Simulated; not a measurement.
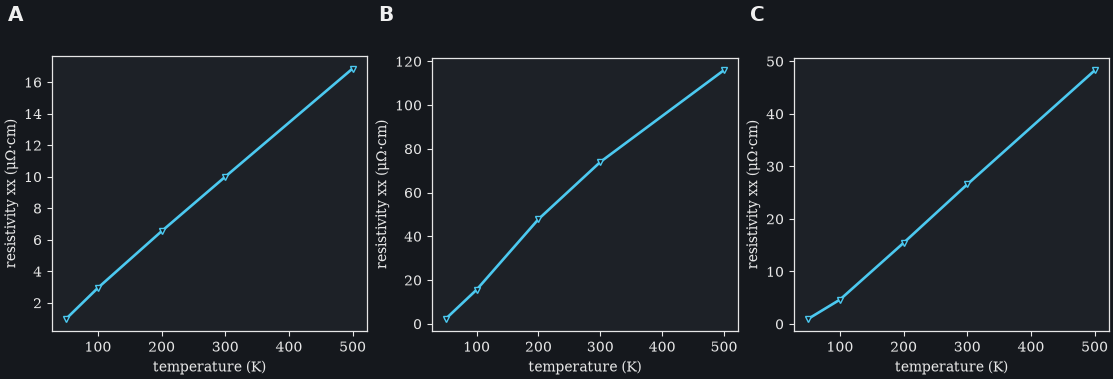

Each panel shows the resistivity xx against temperature for one of these solids: InPd, Pm-3m (No. 221), 17.1 Å³/atom; LaC₂, Immm (No. 71), 17.0 Å³/atom; LaP, Fm-3m (No. 225), 26.7 Å³/atom.

Calculation: plane-wave density functional theory, PAW datasets, Methfessel-Paxton smearing 0.2 eV: resistivity and Hall coefficient from the Boltzmann equation with scattering by harmonic phonons alone, displaced supercell. Level: PBEsol, no spin polarisation.

### Which panel belongs to which solid?

A is InPd (resistivity xx from 1.0 μΩ·cm to 16.9 μΩ·cm); B is LaP (resistivity xx from 2 μΩ·cm to 116 μΩ·cm); C is LaC₂ (resistivity xx from 1.0 μΩ·cm to 48.3 μΩ·cm).

For InPd, limits of the calculation: no spin-orbit coupling, which matters for these elements; not converged in the fine mesh; small supercell, couplings not converged in it.

For LaC₂, limits of the calculation: no spin-orbit coupling, which matters for these elements; not converged in the fine mesh; small supercell, couplings not converged in it.

For LaP, limits of the calculation: no spin-orbit coupling, which matters for these elements; not converged in the fine mesh; small supercell, couplings not converged in it.

Time and hardware: 3 timed runs behind this (PBEsol phonon) needed 13 s to 8.8 min of wall time each, on 8 threads of various AMD EPYC, Arm Neoverse and Intel Xeon processors. Launch command: `dft run input.yaml --threads 8 --pin off --max-ram 15360MiB --backend cpu --events-out ev --progress --plain --runs-dir out`. The hosts were shared, and the program was a development build.
